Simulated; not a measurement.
A series of calculations on Hg₄Pt

**1. Relaxation**

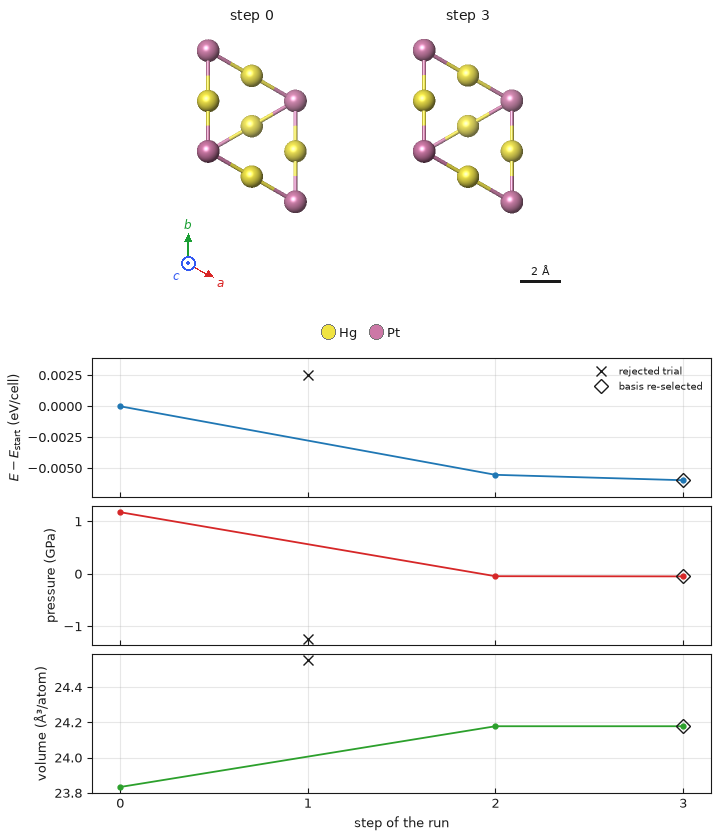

First and last geometry of a relaxation of solid Hg₄Pt (set up in Im-3m), with the history of the run. The picture is a ball-and-stick view of the cell of the calculation, seen along the c axis.

The calculation used an electronic-structure code, DFT PBEsol, scalar-relativistic, plane waves, PAW.

Input file:
```yaml
crystal:
  lattice:
    - [-3.10005, 3.10005, 3.10005]
    - [3.10005, -3.10005, 3.10005]
    - [3.10005, 3.10005, -3.10005]
  atoms:
    - { symbol: Hg, position: [0.5, 0.5, 0.5] }
    - { symbol: Hg, position: [0.5, 0.0, 0.0] }
    - { symbol: Hg, position: [0.0, 0.0, 0.5] }
    - { symbol: Hg, position: [0.0, 0.5, 0.0] }
    - { symbol: Pt, position: [0.0, 0.0, 0.0] }
basis:
  ecutwfc: 420
kpoints:
  mp_grid: { grid: [8, 8, 8] }
hamiltonian:
  xc: pbesol
scf:
  occupations: { method: gaussian, width: 0.1 }
output:
  forces: true
  stress: true
  eigenvalues: true
relax:
  adjacent_minimum: "off"
  f_tol: 0.005
  max_steps: 80
  cell: { stress_tol: 0.05 }
```

Launched with:
```bash
dft run input.yaml --threads 1 --pin off --max-ram 2560MiB --backend cpu --events-out ev --progress --plain --runs-dir out
```

Did the run converge, and what did it change?

Answer. It converged. The energy falls by 6.0 meV per cell of the calculation in 1 accepted move (3 points after the start). All forces vanish by symmetry, so only the cell relaxes. The pressure goes from 1.18 to −0.05 GPa. The line search rejected the trial step at point 1 of the run, counted from 0. The SCF was repeated once at an unchanged geometry on a basis and grid sized afresh for the cell, which shifted the energy by 0.4 meV per cell of the calculation at most. No atom moves by more than 0.005 Å relative to the cell. The drawn cell changes as follows: a = b = c 5.369 → 5.395 Å (+0.5 %); the volume changes by +1.4 %. Some distances before and after: Hg1–Pt5 2.685 → 2.698 Å. The space group stays Im-3m (No. 229).

```csv
step,"E − E(0), meV/atom","pressure, GPa","volume, Å³/atom",note
0,0.00,1.18,23.834,
1,0.51,-1.24,24.552,rejected
2,-1.11,-0.04,24.179,
3,-1.19,-0.05,24.179,"same geometry, new basis"
```

**2. Relaxation**

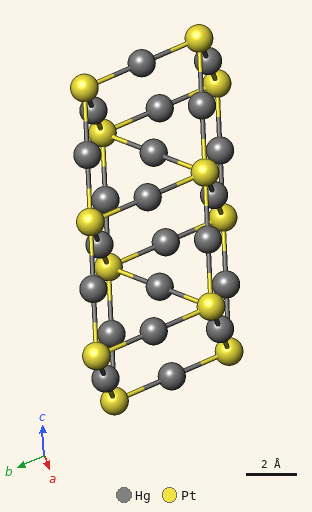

This is the input geometry for a relaxation of a crystal of Hg₄Pt (set up in Im-3m). Style: ball-and-stick. Shown: the cell of the calculation, repeated 1 × 1 × 2 with one cell outlined, from a free direction.

All numbers below come from DFT r2SCAN, scalar-relativistic, plane waves, PAW.

Input file:
```yaml
crystal:
  lattice:
    - [-3.10005, 3.10005, 3.10005]
    - [3.10005, -3.10005, 3.10005]
    - [3.10005, 3.10005, -3.10005]
  atoms:
    - { symbol: Hg, position: [0.5, 0.5, 0.5] }
    - { symbol: Hg, position: [0.5, 0.0, 0.0] }
    - { symbol: Hg, position: [0.0, 0.0, 0.5] }
    - { symbol: Hg, position: [0.0, 0.5, 0.0] }
    - { symbol: Pt, position: [0.0, 0.0, 0.0] }
basis:
  ecutwfc: 500
kpoints:
  mp_grid: { grid: [8, 8, 8] }
hamiltonian:
  xc: r2scan
scf:
  occupations: { method: gaussian, width: 0.1 }
output:
  forces: true
  stress: true
  eigenvalues: true
relax:
  adjacent_minimum: "off"
  f_tol: 0.005
  max_steps: 80
  cell: { stress_tol: 0.05 }
```

Run as
```bash
dft run input.yaml --threads 1 --pin off --max-ram 2560MiB --backend cpu --events-out ev --progress --plain --runs-dir out
```

Q: What does the optimiser find from here?

A: The atoms keep their places relative to the cell (all moves are under 0.005 Å). The drawn cell changes as follows: a = b = c 5.369 → 5.442 Å (+1.4 %); the volume changes by +4.1 %. Some distances before and after: Hg1–Pt5 2.685 → 2.721 Å. The space group stays Im-3m (No. 229). The energy falls by 50.9 meV per cell of the calculation in 2 accepted moves (4 points after the start). All forces vanish by symmetry, so only the cell relaxes. The pressure goes from 3.47 to 0.00 GPa. The line search rejected the trial step at point 1 of the run, counted from 0. The SCF was repeated once at an unchanged geometry on a basis and grid sized afresh for the cell, which shifted the energy by 2.2 meV per cell of the calculation at most.

History of the run:

```tsv
step	E − E(0), meV/atom	pressure, GPa	volume, Å³/atom	note
0	0.00	3.47	23.834	
1	2.73	-3.09	25.995	rejected
2	-9.71	-0.13	24.857	
3	-9.74	-0.01	24.819	
4	-10.18	0.00	24.819	same geometry, new basis
```

After the run, drawn alike:

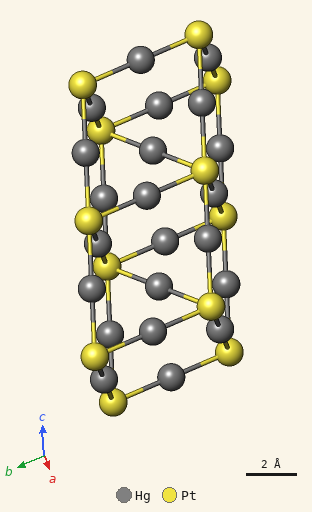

**3. A change**

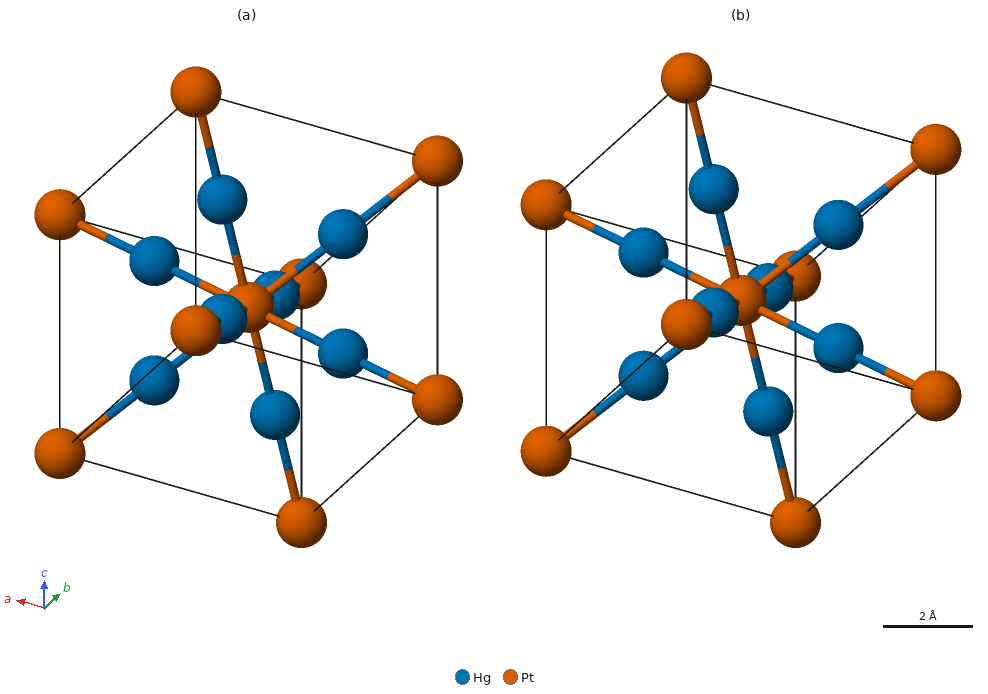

Left: solid Hg$_{4}$Pt (set up in Im-3m). Right: the same structure after one change, at the same scale. Style: ball-and-stick. Shown: the conventional cell (2 times the calculation's cell), from a free direction. Lengths and directions refer to the drawn axes.

Method: DFT PBEsol, scalar-relativistic, plane waves, PAW. Set-up: plane-wave cutoff 420 eV; k-point mesh 8 × 8 × 8; occupations gaussian; smearing width 0.1 eV; no spin polarisation.

### Which change leads from the left to the right?

All lengths are scaled by +3.2 % (volume +10.0 %), the atoms keeping their fractional coordinates. No relaxation follows.

### How do the computed properties respond?

Energy change: +50.2 meV per atom. Pressure: 0.0 GPa before, −5.9 GPa after. All forces vanish by symmetry. Some distances before and after: Hg–Pt 2.698 → 2.785 Å. The space group stays Im-3m (No. 229).

Wall time of the runs with 5 atoms in the input: PBEsol single point (2 runs), 12 to 74 s each; PBEsol cell relaxation, 46 s; r2SCAN cell relaxation, 2.2 min. They ran on one thread of Arm Neoverse V1. The times give a sense of scale, and aren't a controlled comparison. The hosts were shared, and the program was a development build.
